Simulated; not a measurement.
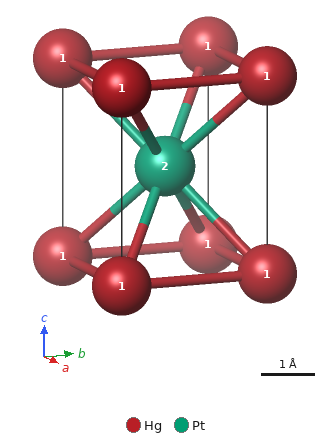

*The input geometry (ball-and-stick view of the cell of the calculation, seen slightly off an axis; atoms are numbered from 1 in the order of the input).*

## Geometry relaxation of HgPt (part 1 of 2)

The run: geometry relaxation of HgPt (P4/mmm, 2 atoms in the cell). Method and program: DFT r2SCAN, scalar-relativistic, plane waves, PAW, no spin polarisation.

The structure derives from an entry of the Crystallography Open Database. Figures and captions count atoms from 1; the log counts them from 0 in places.

**The program's output**
```
Engine: dft, aarch64-unknown-linux-gnu
Pseudopotentials: kind: paw
Pseudopotential: Hg, paw, valence charge 20, recommended cutoff 500 eV (meta_gga), Hg.paw
Pseudopotential: Pt, paw, valence charge 18, recommended cutoff 500 eV (meta_gga), Pt.paw
Functional definition: r2SCAN
  parameter k0 = 0.174
  parameter k1 = 0.065
  parameter a1 = 4.9479
  exchange = r2scan_x(k0 = k0, k1 = k1, a1 = a1)
  correlation = r2scan_c
Crystal: 2 atoms, lattice volume = 33.763 Å³
Basis set: ecut = 500 eV, 845 PW (Γ), exchange–correlation on 96×96×120 points (64 copies of the dense FFT grid, shifted against one another)
Bands: 23, of which v1, the nominal top of the filled ones, is band 19 counted from 1 (18 counted from 0)
Symmetry: 16 space group operations
Space group: P4/mmm (ITA 123), of the structure as read, at distance tolerance 3.2e-5 Å
k-points: 252 of 2352
Non-local potential: Hg, projectors of the file, l = 0: 3, l = 1: 2, l = 2: 2, l = 3: 1
Non-local potential: Pt, projectors of the file, l = 0: 3, l = 1: 2, l = 2: 2, l = 3: 1
PAW form: soft (Blöchl's): semilocal exchange-correlation on the pseudo side does not see the compensation charge
PAW frozen core: Hg, regenerated for the run's functional (the file was generated under x = pbe(κ = 0.804, μ = 0.2195149727645171), c = pbe(β = 0.06672455060314922))
PAW frozen core: Pt, regenerated for the run's functional (the file was generated under x = pbe(κ = 0.804, μ = 0.2195149727645171), c = pbe(β = 0.06672455060314922))
PAW one-centre angular grid: Hg, 590 points (default); XC on 160 Gauss nodes
PAW one-centre angular grid: Pt, 590 points (default); XC on 160 Gauss nodes
Initial density: superposition of atomic densities (neutral atoms: chi_scale 0, normalization atom), corrected by the library's trained network
Initial wavefunctions: pseudopotential atomic-orbital guess
Functional: x = r2scan, c = r2scan; τ floored in thin density (d = 2e-4 eV/Å³)
SCF iter   1: F=—  HF=-26364.607591 eV  |F-HF|=—  |Δ(HF+E_count)|=         —  Δρ=1.37e-2  dr2=5.47e-2  dr2_τ=2.40e-2  ethr=1.77e-3  ⟨swp⟩=5.0  Hψ=22558  notcnv=0
preconditioner: auto → Kerker (q_TF=auto, 2.783 Å⁻¹)  [metal: Δε(μ)=0.005 eV  Ē_g=12.091 eV  σ=0.100 eV  W_gap=0.03  n_scr=14 (ndim 8)  ℏωp=30.0 eV  f_vac=0.000  D(μ)=0.45/eV (n_scr^D=0)]
SCF iter   2: F=—  HF=-26364.603160 eV  |F-HF|=—  |Δ(HF+E_count)|=   4.43e-3  Δρ=6.46e-3  dr2=1.01e-2  dr2_τ=1.59e-3  ethr=1.44e-4  ⟨swp⟩=1.6  Hψ=8713  notcnv=0  defer=1
SCF iter   3: F=—  HF=-26364.602601 eV  |F-HF|=—  |Δ(HF+E_count)|=   5.59e-4  Δρ=1.82e-3  dr2=7.11e-4  dr2_τ=8.58e-5  ethr=2.65e-5  ⟨swp⟩=2.0  Hψ=8137  notcnv=0  defer=1
SCF iter   4: F=—  HF=-26364.602807 eV  |F-HF|=—  |Δ(HF+E_count)|=   2.06e-4  Δρ=4.19e-4  dr2=3.75e-5  dr2_τ=6.63e-6  ethr=1.87e-6  ⟨swp⟩=2.3  Hψ=7596  notcnv=0  defer=1
SCF iter   5: F=—  HF=-26364.602861 eV  |F-HF|=—  |Δ(HF+E_count)|=   5.46e-5  Δρ=1.35e-4  dr2=4.92e-6  dr2_τ=2.74e-7  ethr=9.87e-8  ⟨swp⟩=2.0  Hψ=8348  notcnv=0  defer=1
SCF iter   6: F=—  HF=-26364.602869 eV  |F-HF|=—  |Δ(HF+E_count)|=   7.81e-6  Δρ=3.31e-5  dr2=3.00e-7  dr2_τ=2.27e-8  ethr=1.29e-8  ⟨swp⟩=2.0  Hψ=8538  notcnv=0  defer=1
SCF iter   7: F=-26364.602869 eV  HF=-26364.602869 eV  |F-HF|=1.18e-8  |Δ(HF+E_count)|=   3.45e-7  Δρ=1.12e-5  dr2=4.34e-8  dr2_τ=2.72e-9  ethr=2.63e-10  ⟨swp⟩=9.4  Hψ=38954  notcnv=0
SCF 1 converged in 7 iterations: F = -26364.602869 eV  dr2 = 4.34e-8
  greatest PAW one-centre occupation: 1.001 electrons in one spin orbital (limit 2), on the Hg atom at site 0 (counted from 0), in its partial waves of l = 0
relax step   1: F+E_penalty+E_count = -26364.60286938 eV  Δ(F+E_penalty+E_count) = +0.000e0 eV  max|allowed force component| = 3.471e-29 eV/Å  Δτ_max = 0.0000 Å  P = +7.547 GPa  Ω = 33.763 Å³  (7 SCF iters, dr2 threshold 1.00e-7 eV, accepted)
Crystal: 2 atoms, lattice volume = 38.246 Å³
Basis set: ecut = 500 eV, 991 PW (Γ), exchange–correlation on 96×96×120 points (64 copies of the dense FFT grid, shifted against one another)
Initial density: handed on by an earlier stage of this run
Initial wavefunctions: those handed on with the density
iter 1 solved again at ethr=2.80e-4 eV; its pass at ethr=3.10e-3 eV (dr2=1.06e-1 eV) is discarded
SCF iter   1: F=—  HF=-26363.555366 eV  |F-HF|=—  |Δ(HF+E_count)|=         —  Δρ=1.57e-2  dr2=1.10e-1  dr2_τ=1.06e0  ethr=2.80e-4  ⟨swp⟩=1.0  Hψ=29624  notcnv=0
preconditioner: auto → Kerker (q_TF=auto, 2.725 Å⁻¹)  [metal: Δε(μ)=0.072 eV  Ē_g=10.949 eV  σ=0.100 eV  W_gap=0.39  n_scr=14 (ndim 8)  ℏωp=28.2 eV  f_vac=0.000  D(μ)=0.41/eV (n_scr^D=0)]
SCF iter   2: F=—  HF=-26364.521475 eV  |F-HF|=—  |Δ(HF+E_count)|=   9.66e-1  Δρ=7.39e-3  dr2=2.18e-2  dr2_τ=1.13e-2  ethr=2.80e-4  ⟨swp⟩=2.0  Hψ=10779  notcnv=0
SCF iter   3: F=—  HF=-26364.519890 eV  |F-HF|=—  |Δ(HF+E_count)|=   1.59e-3  Δρ=3.53e-3  dr2=3.90e-3  dr2_τ=5.01e-4  ethr=5.75e-5  ⟨swp⟩=1.0  Hψ=7816  notcnv=0
SCF iter   4: F=—  HF=-26364.520248 eV  |F-HF|=—  |Δ(HF+E_count)|=   3.58e-4  Δρ=1.03e-3  dr2=4.51e-4  dr2_τ=3.84e-5  ethr=1.03e-5  ⟨swp⟩=2.0  Hψ=9270  notcnv=0
SCF iter   5: F=—  HF=-26364.520309 eV  |F-HF|=—  |Δ(HF+E_count)|=   6.06e-5  Δρ=7.20e-4  dr2=2.31e-4  dr2_τ=1.51e-5  ethr=1.19e-6  ⟨swp⟩=1.1  Hψ=5975  notcnv=0
SCF iter   6: F=—  HF=-26364.520279 eV  |F-HF|=—  |Δ(HF+E_count)|=   2.94e-5  Δρ=2.63e-4  dr2=2.82e-5  dr2_τ=1.69e-6  ethr=6.09e-7  ⟨swp⟩=2.0  Hψ=7075  notcnv=0
SCF iter   7: F=—  HF=-26364.520283 eV  |F-HF|=—  |Δ(HF+E_count)|=   3.99e-6  Δρ=6.76e-5  dr2=1.86e-6  dr2_τ=1.33e-7  ethr=7.42e-8  ⟨swp⟩=2.6  Hψ=8830  notcnv=0
SCF iter   8: F=-26364.520283 eV  HF=-26364.520283 eV  |F-HF|=2.04e-8  |Δ(HF+E_count)|=   3.38e-7  Δρ=9.83e-6  dr2=4.17e-8  dr2_τ=3.60e-9  ethr=5.26e-10  ⟨swp⟩=6.5  Hψ=37026  notcnv=0
the search or the solves at the SCF's close seem to have found levels that the self-consistency loop had missed (the run counts 1). By its estimate they hold under 1e-12 electrons; where the run keeps them, the occupations were computed again with them
SCF 2 converged in 8 iterations: F = -26364.520283 eV  dr2 = 4.17e-8
relax step   2: F+E_penalty+E_count = -26364.52028306 eV  Δ(F+E_penalty+E_count) = +8.259e-2 eV  max|allowed force component| = 4.112e-29 eV/Å  Δτ_max = 0.0000 Å  P = -10.647 GPa  Ω = 38.246 Å³  energy of the carried Pulay correction = -2.474e-3 eV  (8 SCF iters, dr2 threshold 2.00e-7 eV, rejected (line search))
Crystal: 2 atoms, lattice volume = 35.486 Å³
Basis set: ecut = 500 eV, 887 PW (Γ), exchange–correlation on 96×96×120 points (64 copies of the dense FFT grid, shifted against one another)
iter 1 solved again at ethr=6.13e-5 eV; its pass at ethr=3.10e-3 eV (dr2=2.33e-2 eV) is discarded
SCF iter   1: F=—  HF=-26364.265604 eV  |F-HF|=—  |Δ(HF+E_count)|=         —  Δρ=7.34e-3  dr2=2.35e-2  dr2_τ=3.54e-1  ethr=6.13e-5  ⟨swp⟩=1.0  Hψ=30508  notcnv=0
preconditioner: auto → Kerker (q_TF=auto, 2.760 Å⁻¹)  [metal: Δε(μ)=0.010 eV  Ē_g=11.584 eV  σ=0.100 eV  W_gap=0.05  n_scr=14 (ndim 8)  ℏωp=29.2 eV  f_vac=0.000  D(μ)=0.50/eV (n_scr^D=0)]
SCF iter   2: F=—  HF=-26364.632401 eV  |F-HF|=—  |Δ(HF+E_count)|=   3.67e-1  Δρ=2.40e-3  dr2=2.19e-3  dr2_τ=1.64e-3  ethr=6.13e-5  ⟨swp⟩=2.0  Hψ=10432  notcnv=0
SCF iter   3: F=—  HF=-26364.632548 eV  |F-HF|=—  |Δ(HF+E_count)|=   1.47e-4  Δρ=1.22e-3  dr2=4.51e-4  dr2_τ=4.57e-5  ethr=5.76e-6  ⟨swp⟩=1.2  Hψ=6428  notcnv=0
SCF iter   4: F=—  HF=-26364.632744 eV  |F-HF|=—  |Δ(HF+E_count)|=   1.96e-4  Δρ=4.51e-4  dr2=7.14e-5  dr2_τ=4.80e-6  ethr=1.19e-6  ⟨swp⟩=2.7  Hψ=9046  notcnv=0
SCF iter   5: F=—  HF=-26364.632759 eV  |F-HF|=—  |Δ(HF+E_count)|=   1.47e-5  Δρ=1.09e-4  dr2=5.55e-6  dr2_τ=3.29e-7  ethr=1.88e-7  ⟨swp⟩=2.1  Hψ=8310  notcnv=0
SCF iter   6: F=—  HF=-26364.632759 eV  |F-HF|=—  |Δ(HF+E_count)|=   1.02e-7  Δρ=3.12e-5  dr2=4.49e-7  dr2_τ=2.05e-8  ethr=1.46e-8  ⟨swp⟩=2.0  Hψ=7949  notcnv=0
SCF iter   7: F=—  HF=-26364.632768 eV  |F-HF|=—  |Δ(HF+E_count)|=   9.43e-6  Δρ=7.41e-6  dr2=2.95e-8  dr2_τ=1.54e-9  ethr=1.18e-9  ⟨swp⟩=2.0  Hψ=8299  notcnv=0
SCF iter   8: F=—  HF=-26364.632768 eV  |F-HF|=—  |Δ(HF+E_count)|=   1.46e-8  Δρ=3.76e-6  dr2=4.96e-9  dr2_τ=9.13e-10  ethr=7.77e-11  ⟨swp⟩=2.0  Hψ=8483  notcnv=0
SCF iter   9: F=—  HF=-26364.632768 eV  |F-HF|=—  |Δ(HF+E_count)|=  6.48e-10  Δρ=7.17e-7  dr2=1.72e-10  dr2_τ=1.23e-11  ethr=1.31e-11  ⟨swp⟩=2.0  Hψ=7840  notcnv=0
SCF iter  10: F=—  HF=-26364.632768 eV  |F-HF|=—  |Δ(HF+E_count)|=  6.55e-11  Δρ=2.06e-7  dr2=2.09e-11  dr2_τ=5.66e-13  ethr=1.00e-12  ⟨swp⟩=5.6  Hψ=24306  notcnv=0
SCF iter  11: F=-26364.632768 eV  HF=-26364.632768 eV  |F-HF|=3.64e-12  |Δ(HF+E_count)|=  3.64e-12  Δρ=3.91e-8  dr2=4.38e-13  dr2_τ=4.95e-14  ethr=1.00e-12  ⟨swp⟩=5.0  Hψ=23102  notcnv=0
SCF 3 converged in 11 iterations: F = -26364.632768 eV  dr2 = 4.38e-13
relax step   3: F+E_penalty+E_count = -26364.63276809 eV  Δ(F+E_penalty+E_count) = -2.990e-2 eV  max|allowed force component| = 1.893e-29 eV/Å  Δτ_max = 0.0000 Å  P = -1.363 GPa  Ω = 35.486 Å³  energy of the carried Pulay correction = -9.870e-4 eV  (11 SCF iters, accepted)
Crystal: 2 atoms, lattice volume = 35.190 Å³
iter 1 solved again at ethr=9.17e-7 eV; its pass at ethr=3.10e-3 eV (dr2=3.48e-4 eV) is discarded
SCF iter   1: F=—  HF=-26364.629090 eV  |F-HF|=—  |Δ(HF+E_count)|=         —  Δρ=9.78e-4  dr2=3.96e-4  dr2_τ=4.63e-3  ethr=9.17e-7  ⟨swp⟩=2.0  Hψ=28440  notcnv=0
preconditioner: auto → Kerker (q_TF=auto, 2.763 Å⁻¹)  [metal: Δε(μ)=0.016 eV  Ē_g=11.648 eV  σ=0.100 eV  W_gap=0.09  n_scr=14 (ndim 8)  ℏωp=29.4 eV  f_vac=0.000  D(μ)=0.49/eV (n_scr^D=0)]
SCF iter   2: F=—  HF=-26364.634275 eV  |F-HF|=—  |Δ(HF+E_count)|=   5.18e-3  Δρ=4.01e-4  dr2=6.38e-5  dr2_τ=3.53e-5  ethr=9.17e-7  ⟨swp⟩=2.0  Hψ=9733  notcnv=0
SCF iter   3: F=—  HF=-26364.634271 eV  |F-HF|=—  |Δ(HF+E_count)|=   3.40e-6  Δρ=1.99e-4  dr2=1.36e-5  dr2_τ=1.41e-6  ethr=1.68e-7  ⟨swp⟩=1.2  Hψ=5846  notcnv=0
SCF iter   4: F=—  HF=-26364.634273 eV  |F-HF|=—  |Δ(HF+E_count)|=   1.16e-6  Δρ=6.04e-5  dr2=1.26e-6  dr2_τ=9.21e-8  ethr=3.58e-8  ⟨swp⟩=2.6  Hψ=9051  notcnv=0
SCF iter   5: F=—  HF=-26364.634273 eV  |F-HF|=—  |Δ(HF+E_count)|=   2.55e-7  Δρ=2.35e-5  dr2=2.33e-7  dr2_τ=1.55e-8  ethr=5.26e-10  ⟨swp⟩=8.9  Hψ=38578  notcnv=0
SCF iter   6: F=-26364.634273 eV  HF=-26364.634273 eV  |F-HF|=2.06e-8  |Δ(HF+E_count)|=   2.20e-9  Δρ=8.97e-6  dr2=3.32e-8  dr2_τ=1.73e-9  ethr=5.26e-10  ⟨swp⟩=7.1  Hψ=32209  notcnv=0
SCF 4 converged in 6 iterations: F = -26364.634273 eV  dr2 = 3.32e-8
relax step   4: F+E_penalty+E_count = -26364.63427283 eV  Δ(F+E_penalty+E_count) = -1.505e-3 eV  max|allowed force component| = 9.072e-29 eV/Å  Δτ_max = 0.0000 Å  P = -0.032 GPa  Ω = 35.190 Å³  energy of the carried Pulay correction = -8.200e-4 eV  (6 SCF iters, dr2 threshold 2.00e-7 eV, accepted)
Crystal: 2 atoms, lattice volume = 35.180 Å³
iter 1 solved again at ethr=1.39e-8 eV; its pass at ethr=3.10e-3 eV (dr2=5.29e-6 eV) is discarded
SCF iter   1: F=—  HF=-26364.634185 eV  |F-HF|=—  |Δ(HF+E_count)|=         —  Δρ=1.29e-4  dr2=3.49e-6  dr2_τ=1.61e-4  ethr=1.39e-8  ⟨swp⟩=3.0  Hψ=30425  notcnv=0
preconditioner: auto → Kerker (q_TF=auto, 2.764 Å⁻¹)  [metal: Δε(μ)=0.015 eV  Ē_g=11.650 eV  σ=0.100 eV  W_gap=0.08  n_scr=14 (ndim 8)  ℏωp=29.4 eV  f_vac=0.000  D(μ)=0.49/eV (n_scr^D=0)]
SCF iter   2: F=—  HF=-26364.634320 eV  |F-HF|=—  |Δ(HF+E_count)|=   1.35e-4  Δρ=6.65e-5  dr2=8.25e-7  dr2_τ=1.67e-7  ethr=9.18e-9  ⟨swp⟩=2.0  Hψ=10611  notcnv=0
SCF iter   3: F=—  HF=-26364.634320 eV  |F-HF|=—  |Δ(HF+E_count)|=   3.76e-7  Δρ=4.22e-5  dr2=4.36e-7  dr2_τ=2.88e-8  ethr=2.17e-9  ⟨swp⟩=1.0  Hψ=5797  notcnv=0
SCF iter   4: F=—  HF=-26364.634320 eV  |F-HF|=—  |Δ(HF+E_count)|=   2.03e-7  Δρ=8.95e-6  dr2=2.99e-8  dr2_τ=9.45e-10  ethr=1.15e-9  ⟨swp⟩=2.0  Hψ=8061  notcnv=0
SCF iter   5: F=-26364.634320 eV  HF=-26364.634320 eV  |F-HF|=4.98e-10  |Δ(HF+E_count)|=   6.98e-9  Δρ=2.84e-6  dr2=4.64e-9  dr2_τ=5.75e-10  ethr=7.33e-11  ⟨swp⟩=7.0  Hψ=29882  notcnv=0
SCF 5 converged in 5 iterations: F = -26364.634320 eV  dr2 = 4.64e-9
relax step   5: F+E_penalty+E_count = -26364.63432010 eV  Δ(F+E_penalty+E_count) = -4.727e-5 eV  max|allowed force component| = 1.104e-29 eV/Å  Δτ_max = 0.0000 Å  P = +0.012 GPa  Ω = 35.180 Å³  energy of the carried Pulay correction = -8.136e-4 eV  (5 SCF iters, dr2 threshold 2.78e-8 eV, accepted)
Crystal: 2 atoms, lattice volume = 35.181 Å³
iter 1 solved again at ethr=1.00e-8 eV; its pass at ethr=3.10e-3 eV (dr2=3.80e-6 eV) is discarded
SCF iter   1: F=—  HF=-26364.634208 eV  |F-HF|=—  |Δ(HF+E_count)|=         —  Δρ=1.14e-4  dr2=2.12e-6  dr2_τ=1.52e-4  ethr=1.00e-8  ⟨swp⟩=3.0  Hψ=30964  notcnv=0
preconditioner: auto → Kerker (q_TF=auto, 2.764 Å⁻¹)  [metal: Δε(μ)=0.013 eV  Ē_g=11.650 eV  σ=0.100 eV  W_gap=0.07  n_scr=14 (ndim 8)  ℏωp=29.4 eV  f_vac=0.000  D(μ)=0.49/eV (n_scr^D=0)]
SCF iter   2: F=—  HF=-26364.634334 eV  |F-HF|=—  |Δ(HF+E_count)|=   1.27e-4  Δρ=6.80e-5  dr2=8.46e-7  dr2_τ=9.18e-8  ethr=5.57e-9  ⟨swp⟩=2.1  Hψ=10642  notcnv=0
SCF iter   3: F=—  HF=-26364.634334 eV  |F-HF|=—  |Δ(HF+E_count)|=   3.18e-7  Δρ=4.06e-5  dr2=3.91e-7  dr2_τ=2.87e-8  ethr=2.23e-9  ⟨swp⟩=1.1  Hψ=5820  notcnv=0
SCF iter   4: F=—  HF=-26364.634335 eV  |F-HF|=—  |Δ(HF+E_count)|=   1.76e-7  Δρ=9.12e-6  dr2=4.84e-8  dr2_τ=5.24e-9  ethr=1.03e-9  ⟨swp⟩=2.1  Hψ=7938  notcnv=0
SCF iter   5: F=-26364.634335 eV  HF=-26364.634335 eV  |F-HF|=1.38e-10  |Δ(HF+E_count)|=   1.39e-8  Δρ=4.08e-6  dr2=6.49e-9  dr2_τ=3.22e-10  ethr=4.58e-11  ⟨swp⟩=7.0  Hψ=30447  notcnv=0
SCF 6 converged in 5 iterations: F = -26364.634335 eV  dr2 = 6.49e-9
relax step   6: F+E_penalty+E_count = -26364.63433468 eV  Δ(F+E_penalty+E_count) = -1.459e-5 eV  max|allowed force component| = 3.353e-30 eV/Å  Δτ_max = 0.0000 Å  P = +0.000 GPa  Ω = 35.181 Å³  energy of the carried Pulay correction = -8.139e-4 eV  (5 SCF iters, dr2 threshold 1.74e-8 eV, accepted)
Initial wavefunctions: pseudopotential atomic-orbital guess (no wavefunctions were taken with the density)
iter 1 solved again at ethr=1.93e-8 eV; its pass at ethr=3.10e-3 eV (dr2=7.33e-6 eV) is discarded
```

A run of the r2SCAN cell relaxation behind this (2 atoms in its input) took 6.1 min (wall time) on one thread of Intel Xeon at 2.5 GHz (Skylake/Cascade Lake), with a peak memory of 0.6 GiB. Command: `dft run input.yaml --threads 1 --pin off --max-ram 2560MiB --backend cpu --events-out ev --progress --plain --runs-dir out`. The host was shared, so the time is rough. The program was a development build.
